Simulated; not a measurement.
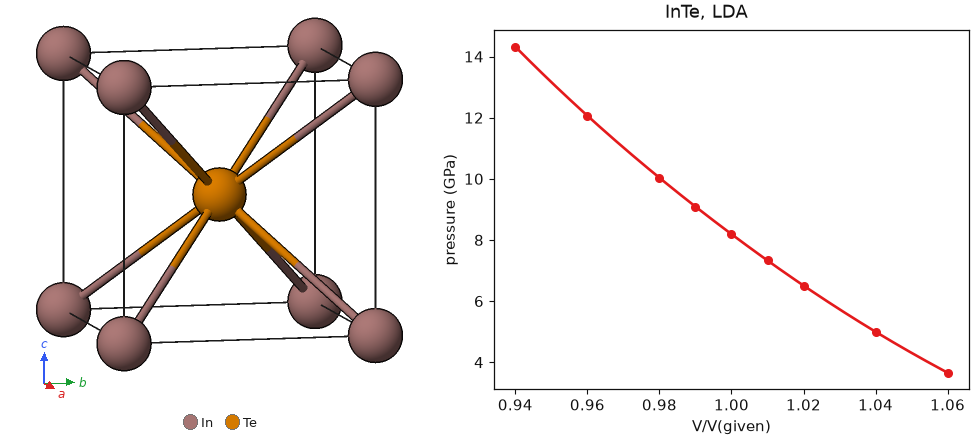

Plotted: pressure against V/V(given) for InTe, space group Pm-3m (No. 221). The conventional cell is drawn beside the plot.

Cell as given: a = 3.610 Å, b = 3.610 Å, c = 3.610 Å, α = 90.00°, β = 90.00°, γ = 90.00°; 2 atoms.

How it was computed, with an electronic-structure code: periodic Kohn-Sham DFT of a crystal at fixed atoms, scaled to the stated factor times the given cell; pressure positive in compression. Level: LDA.

- method: frozen-core PAW
- relativity: scalar
- k mesh: 10×10×10
- occupations: Fermi–Dirac
- smearing width: 0.05 eV
- wave cutoff: 420 eV
- PAW set: soft_2

V(given) is 23.52 Å³/atom.

How does the pressure vary with V/V(given)?

Answer. It falls from 14.3 GPa at V/V(given) 0.94 to 3.7 GPa at 1.06.

Note: PAW files made with PBE; no spin-orbit coupling on heavy atoms; the volumes run don't bracket the minimum of the energy, so any equilibrium value is extrapolated.

Cost: 9 timed runs behind this (inputs of 2 atoms) took 4.5 to 14 s of wall time each (median 5 s), on one thread of Arm Neoverse V2. The hosts were shared, so the times are rough. The program was a development build.
